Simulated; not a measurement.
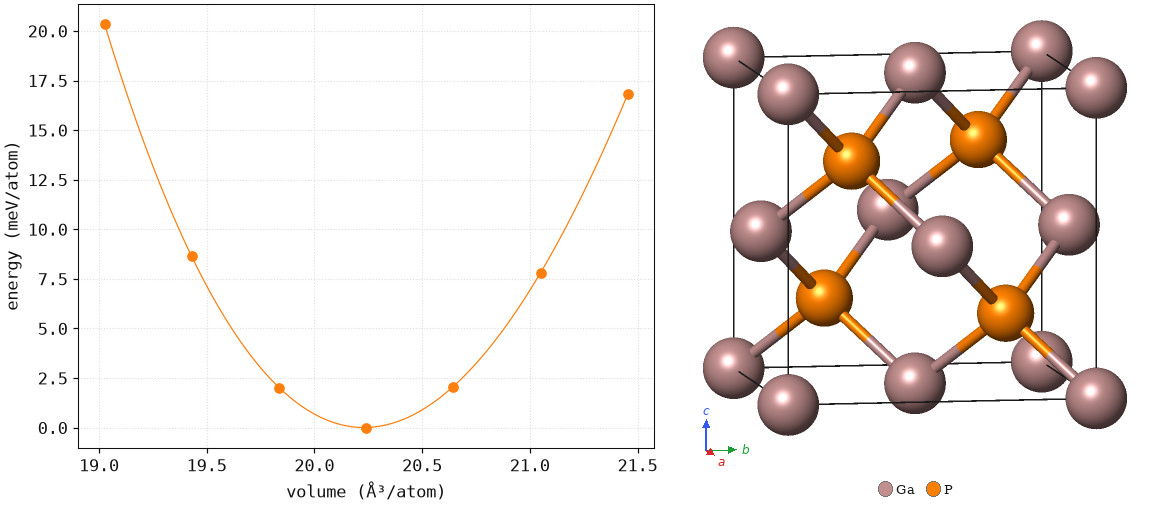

Plotted: energy against volume for GaP, space group F-43m (No. 216). The conventional cell is drawn beside the plot.

Cell as given: a = 3.854 Å, b = 3.854 Å, c = 3.854 Å, α = 60.00°, β = 60.00°, γ = 60.00°; 2 atoms.

How it was computed, with an electronic-structure code: plane-wave DFT, no spin polarisation; energies at scaled volumes of the given cell, shape and fractions fixed, counted from the fit's minimum, third-order Birch-Murnaghan fit. Level: BLYP with D3(BJ).

```json
{"setting": "k mesh", "value": "8×8×8"}
{"setting": "occupations", "value": "Fermi–Dirac"}
{"setting": "smearing width", "value": "0.05 eV"}
{"setting": "potentials", "value": "built-in PAW"}
{"setting": "wave cutoff", "value": "420 eV"}
{"setting": "density cutoff", "value": "1680 eV"}
```

How stiff is the solid, and where is its volume at rest?

A third-order Birch–Murnaghan fit gives V0 = 20.23 Å³/atom, B0 = 81.1 GPa and B′ = 4.6.

Note: the functional was run on potentials made for another functional.

Run time: the BLYP+D3(BJ) equation of state behind this (2 atoms in its input) needed 6.3 s on 2 threads of Arm Neoverse V2. The host was shared, so the time is rough. The program was a development build.
